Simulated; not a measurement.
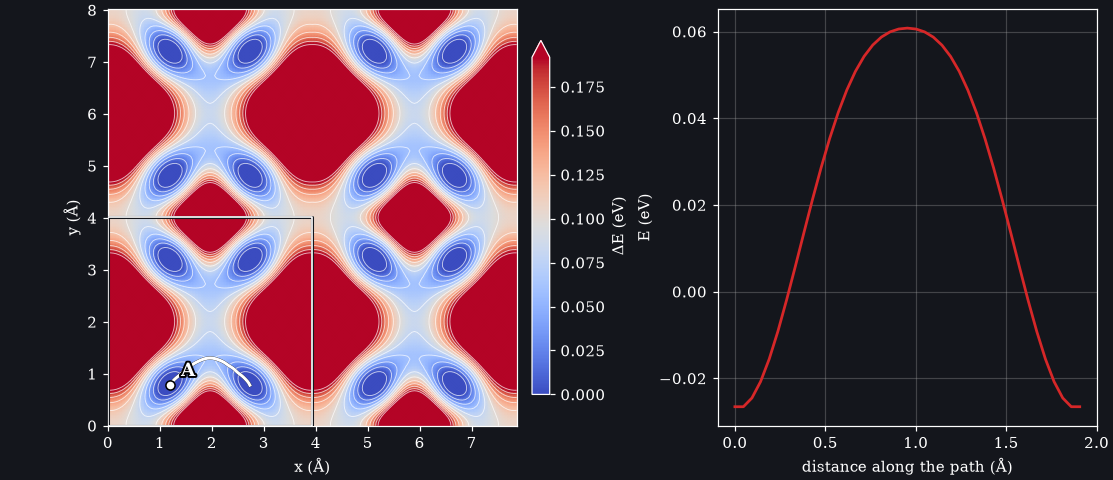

F on a TiAl₂(010) slab cut from the Cmmm phase (8 atoms of substrate and one adsorbate in a 1 × 1 cell). One F atom a 1 × 1 cell is placed over a mesh of places on the rigid (0 1 0) surface, and only its height is relaxed. Places are given modulo a cell vector. The map is drawn in real space over the plane of the surface. The scan uses a 6 × 6 grid. All energies are given in eV relative to the lowest grid point. With one adsorbate in each 1 × 1 cell, its nearest image is 3.9 Å away, so neighbouring adsorbates interact. Computed with DFT PBE, scalar-relativistic, plane waves, PAW.

Drawn: a smooth colour map with a few white contour lines, a line along the lowest path, the outline of one cell of the 2 × 2 shown, one colour for all values above the top of the scale, the energy along the path at the right, the start A. Between grid points the surface is interpolated.

**Describe the path and its barrier.**

The easiest path leads from the well at (2/6, 1/6) of the cell vectors [nearest 2 Al at 1.96 Å] to a well of about the same depth at (4/6, 1/6) of the cell vectors [nearest 2 Al at 1.96 Å]. Its highest point lies about 0.087 eV above the bottom of the first well on the interpolated surface, at (3/6, 2/6) of the cell vectors [nearest 1 Al at 1.73 Å]. This is the barrier on the constrained surface; relaxing the other coordinates would change it.
